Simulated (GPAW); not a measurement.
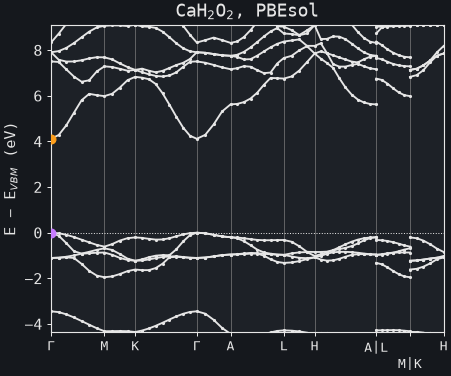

Band structure of CaH2O2, space group P-3m1 (No. 164), 5 atoms in the cell (a = 3.589 Å, c = 4.911 Å (hexagonal axes)). Computed with GPAW 26.7.0: PBEsol, PAW data sets generated in the run's folder for this functional, no spin polarisation, no spin-orbit coupling, 7×7×5 k mesh, 800 eV cutoff, Fermi-Dirac smearing of 0.05 eV. Energies are counted from the top of the valence band.

The bands leave a gap. The gap along this path is 4.12 eV and direct: both edges lie at Γ. Two bands meet at the valence-band top at Γ: it is doubly degenerate (spin aside). The top valence band spans 0.8 eV and the lowest conduction band 3.7 eV. The direct gaps are 6.60 eV at M, 7.07 eV at L and 8.70 eV at H.

LDA, GGA and most meta-GGA functionals understate gaps.

Run time: the PBEsol band structure behind this (5 atoms in its input) needed 63 s on one thread of AMD EPYC 7R43 (Zen 3). The host was shared, so the time is rough.
